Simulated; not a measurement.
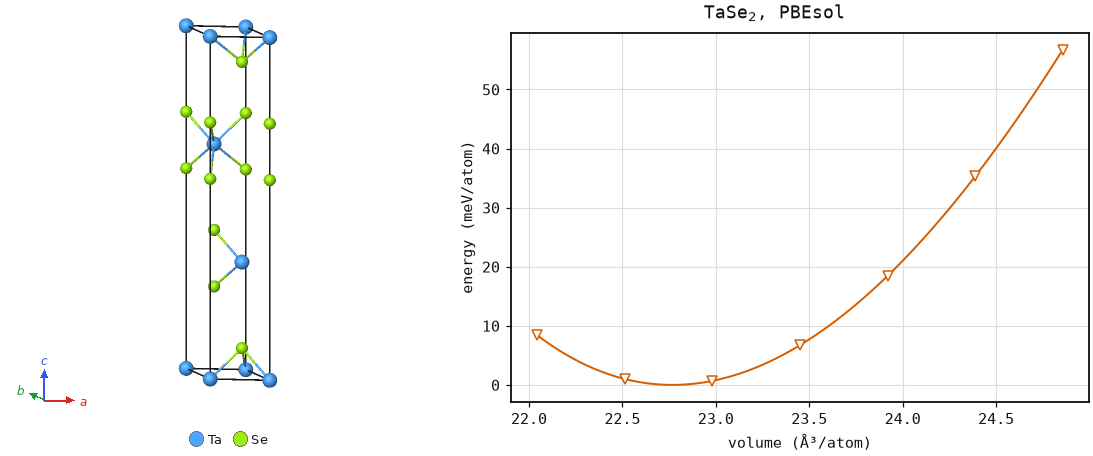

Computed with an electronic-structure code: plane-wave DFT, no spin polarisation; energies at scaled volumes of the given cell, shape and fractions fixed, counted from the fit's minimum, third-order Birch-Murnaghan fit. Level: PBEsol.

- k mesh: 9×9×9
- occupations: Fermi–Dirac
- smearing width: 0.05 eV
- potentials: built-in PAW
- wave cutoff: 420 eV
- density cutoff: 1680 eV

The given structure:
```
Ta Se
1.0
     1.73590    1.00222    6.73927
    -1.73590    1.00222    6.73927
     0.00000   -2.00445    6.73927
Ta Se
1 2
Cartesian
  0.0000 0.0000 20.2165
  0.0000 0.0000 11.8107
  0.0000 0.0000 15.1409
```

Figure. Energy against volume for TaSe₂, space group R3m (No. 160). The conventional cell is drawn beside the plot.

A third-order Birch–Murnaghan fit gives V0 = 22.77 Å³/atom, B0 = 111 GPa and B′ = 4.3. The energy is 8.42 meV/atom at volume 22.04 Å³/atom and 56.73 meV/atom at 24.86 Å³/atom; the lowest computed point is at volume 22.98 Å³/atom (0.68 meV/atom), in a single well.

Caveats: the atomic fractions, and in a volume scan the shape, are frozen while scaling, which makes layered, chain and framework solids too stiff.

The PBEsol equation of state behind this (3 atoms in its input) took 58 s (wall time) on 2 threads of AMD EPYC 7R43 (Zen 3). The host was shared, and the program was a development build.
